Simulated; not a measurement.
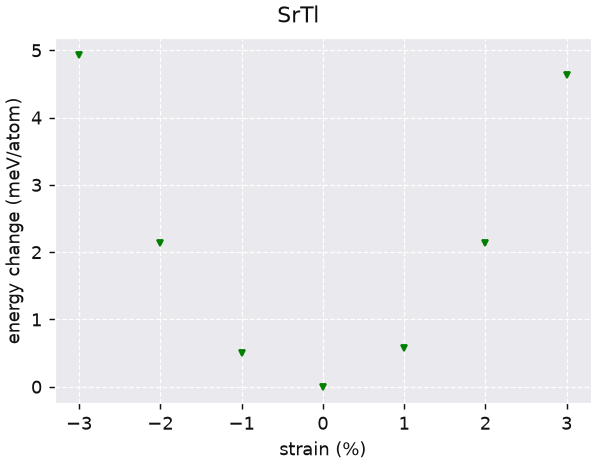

The picture above shows the energy change against strain for SrTl, space group Pm-3m (No. 221).

The given structure:
```yaml
crystal:
  lattice:
    - [4.02143, 0.00000, 0.00000]
    - [0.00000, 4.02143, 0.00000]
    - [0.00000, 0.00000, 4.02143]
  atoms:
    - { symbol: Sr, position: [0.00000, 0.00000, 0.00000] }
    - { symbol: Tl, position: [0.50000, 0.50000, 0.50000] }
```

How it was computed, with an electronic-structure code: energy, stress and cell of a relaxed crystal along a series of strains, atoms and what the cell freedom names relaxed within the symmetry; stress is positive in compression; plane waves with PAW datasets, Γ-centred k mesh; energies extrapolated to zero smearing. Level: PBEsol, no spin polarisation.

wave cutoff 420 eV; k mesh 14×14×14; occupations Gaussian; smearing width 0.1 eV; strain kind stretch along c with a and b held; cell freedom cell held, only c stretched.

From this curve and the settings, what does the calculation give for the stress zz, c/a and stress xx at the same points?

The stress zz falls from 1.62 GPa at strain −3 % to −1.43 GPa at 3 %, and changes sign near 0 %. The c/a rises from 0.97 at strain −3 % to 1.03 at 3 %. The stress xx falls from 0.60 GPa at strain −3 % to −0.59 GPa at 3 %, and changes sign near 0 %.

```csv
strain (%),stress zz (GPa),c/a,stress xx (GPa)
-3,1.62,0.97,0.60
-2,1.05,0.98,0.37
-1,0.49,0.99,0.16
0,-0.03,1.00,-0.03
1,-0.53,1.01,-0.23
2,-0.99,1.02,-0.41
3,-1.43,1.03,-0.59
```

Run times: 7 timed runs behind this (PBEsol single point; inputs of 2 atoms) took 6.7 to 16 s of wall time each (median 15 s), on one thread of Arm Neoverse V1. Launch command: `dft run input.yaml --threads 1 --pin off --max-ram 2560MiB --backend cpu --events-out ev --progress --plain --runs-dir out`. The hosts were shared, so the times are rough. The program was a development build.
